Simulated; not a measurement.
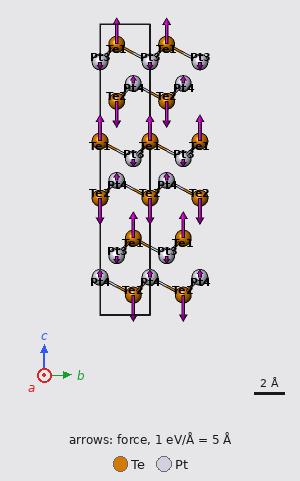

Starting geometry of crystalline TePt (built on the measured structure type) with the computed forces as purple arrows. Style: ball-and-stick. Shown: the conventional cell (3 times the calculation's cell), repeated 1 × 2 × 1 with one cell outlined, along the a axis. Lengths and directions refer to the drawn axes.

The calculation used DFT, PBE-D3(BJ), plane waves, PAW. (plane-wave cutoff 420 eV; k-point mesh 8 × 8 × 8; occupations fermi dirac; smearing width 0.02 eV; no spin polarisation; cell and atoms relaxed; force threshold 0.005 eV/Å)

Q: Is this structure relaxed? If not, where do the atoms go?

A: It isn't relaxed: the largest force vector, on Te atoms, is 0.37 eV/Å. The atoms end up moving mostly along the starting forces (cosine between the two patterns 0.89). The largest moves relative to the cell, 0.058 Å, are those of Te1 and Te2. Te2 goes along −c. By element the largest moves are Te 0.058 Å, Pt 0.011 Å. The volume changes by −1.6 %, with a = b 3.963 → 3.971 Å (+0.2 %), c 19.983 → 19.583 Å (−2.0 %). Near-neighbour distances that change, for instance: Te1–Pt3 2.593 → 2.607 Å. The space group stays R-3m (No. 166). After 6 accepted moves (8 points after the start) the energy has fallen by 5.9 meV per atom. The largest force component goes from 0.37 to 0.00023 eV/Å. The pressure goes from 0.85 to 0.00 GPa. The line search rejected the trial step at point 1 of the run, counted from 0. The SCF was repeated once at an unchanged geometry on a basis and grid sized afresh for the cell, which shifted the energy by 0.1 meV per atom at most.

Time and hardware: the PBE-D3(BJ) relaxation behind this (4 atoms in its input) took 47 s on 2 threads of Arm Neoverse V2. Launch command: `dft run input.yaml --threads 2 --pin off --max-ram 2211MiB --backend cpu --events-out ev --progress --plain --runs-dir out`. The host was shared with other jobs. The program was a development build.
